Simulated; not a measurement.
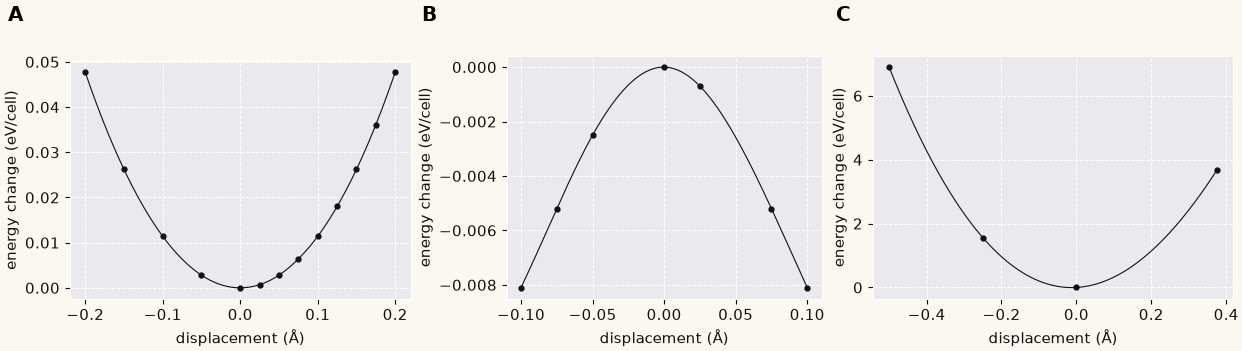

Each panel shows the energy change against displacement for one of these solids: BiTe, Fm-3m (No. 225), 33.9 Å³/atom, moved element Bi, direction [1.0, 0.0, 0.0]; GeSb₂Te₄, I-4m2 (No. 119), 30.7 Å³/atom, moved element Te, direction [0.0, -0.99967, -0.02568]; Ta₂N, P-31m (No. 162), 13.1 Å³/atom, moved element Ta, direction [0.41108, 0.71201, 0.56926].

Computed with an electronic-structure code: all atoms of one element of a crystal moved along a line, all else fixed, by plane-wave density functional theory with PAW datasets, free energies less that of the undisturbed cell, pressure positive in compression; scalar-relativistic. Level: PBEsol, no spin polarisation.

Q: Which panel belongs to which solid?

A: A is BiTe (energy change from 0.0000 eV/cell to 0.0477 eV/cell); B is GeSb₂Te₄ (energy change from −0.0081 eV/cell to 0.0000 eV/cell); C is Ta₂N (energy change from 0.00 eV/cell to 6.90 eV/cell).

For BiTe, limits of the calculation: reference crystal is not relaxed.

For Ta₂N, limits of the calculation: atoms far too close at some points of the scan; no spin polarisation, a magnetic state may lie lower.

Run times: 20 of the runs behind this (PBEsol single point; inputs of 2 to 9 atoms) needed 4.4 to 82 s of wall time each (median 30 s), on 1 to 2 threads of various AMD EPYC and Intel Xeon processors. The hosts were shared, and the program was a development build.
